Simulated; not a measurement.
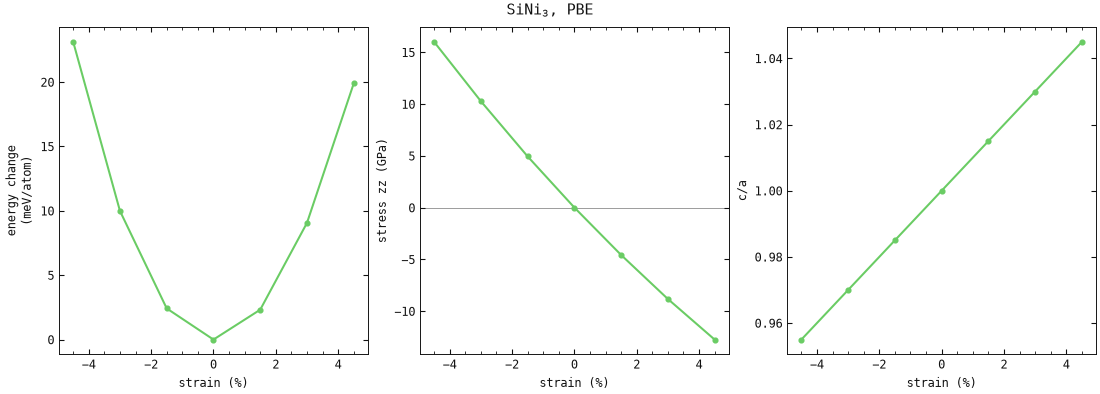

Plotted: energy change, stress zz and c/a against strain for SiNi₃, space group Pm-3m (No. 221).

Cell as given: a = 3.506 Å, b = 3.506 Å, c = 3.506 Å, α = 90.00°, β = 90.00°, γ = 90.00°; 4 atoms.

Method: energy, stress and cell of a relaxed crystal along a series of strains, atoms and what the cell freedom names relaxed within the symmetry; stress is positive in compression; plane waves with PAW datasets, Γ-centred k mesh; energies extrapolated to zero smearing. Level: PBE, no spin polarisation.

- wave cutoff: 420 eV
- k mesh: 14×14×14
- occupations: Gaussian
- smearing width: 0.1 eV
- strain kind: stretch along c with a and b held
- cell freedom: cell held, only c stretched

### Is the starting structure at a minimum along this coordinate?

Yes: the energy rises on both sides of the starting structure, which is therefore a minimum along this path.

### Read off the course of the stress zz.

It falls from 16.01 GPa at strain −4.5 % to −12.74 GPa at 4.5 %, and changes sign near 0.0 %.

### Read off the course of the c/a.

It rises from 0.955 at strain −4.5 % to 1.045 at 4.5 %.

### Is there a gap?

No, the levels on the k mesh show a metal at every point.

Note: no spin polarisation, a magnetic state may lie lower.

Time and hardware: 7 timed runs behind this (PBE single point; inputs of 4 atoms) needed 7.1 to 11 s of wall time each (median 9.2 s), on one thread of Arm Neoverse V2 or Intel Xeon 6975P-C (Granite Rapids). Launch command: `dft run input.yaml --threads 1 --pin off --max-ram 2560MiB --backend cpu --events-out ev --progress --plain --runs-dir out`. The hosts were shared, and the program was a development build.
